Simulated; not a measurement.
Consider this structure.

```cif
data_structure
_symmetry_space_group_name_H-M 'P 21/c'
_symmetry_Int_Tables_number 14
_cell_length_a 5.1540
_cell_length_b 5.2281
_cell_length_c 5.3297
_cell_angle_alpha 90.000
_cell_angle_beta 99.437
_cell_angle_gamma 90.000
_cell_volume 141.67
loop_
_atom_site_label
_atom_site_type_symbol
_atom_site_symmetry_multiplicity
_atom_site_Wyckoff_symbol
_atom_site_fract_x
_atom_site_fract_y
_atom_site_fract_z
_atom_site_occupancy
Zr1 Zr 4 e 0.72344 0.95731 0.79041 1
O1 O 4 e 0.06896 0.16607 0.84328 1
O2 O 4 e 0.55136 0.25751 0.02152 1
```

> Before looking at a picture, describe the arrangement of atoms.

It has the composition ZrO$_{2}$. It is primitive monoclinic, space group P2_1/c (No. 14). Cell content 4 Zr, 8 O; Z = 4. Zr is coordinated by seven O at 2.05 to 2.26 Å. O takes two kinds of site: 4e with three Zr at 2.05 to 2.17 Å; 4e with four Zr in a distorted tetrahedral arrangement at 2.16 to 2.26 Å. Some metal-metal contacts may not be counted. The bonds build a three-dimensional framework.

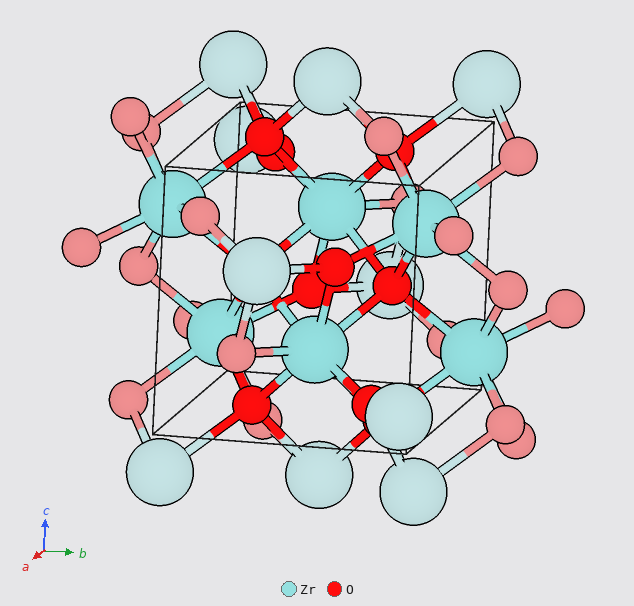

An orthographic ball-and-stick view of the structure, slightly off an axis. The box is the conventional unit cell; atoms on or close to its faces, edges and corners are drawn wherever they repeat. Every bond is drawn to its end, so some atoms lie outside the box, in fainter colours.

Origin of the cell: a structure listed in the Materials Project. The atoms were relaxed in a fixed cell with DFT, PBE, plane-wave PAW, scalar-relativistic.

Cost: the run behind this (12 atoms in its input) took 56 s of wall time on one thread of Arm Neoverse V1. The command was `dft run input.yaml --threads 1 --pin off --max-ram 3072MiB --backend cpu --events-out ev --progress --plain --runs-dir out`. The host was shared, and the program was a development build.
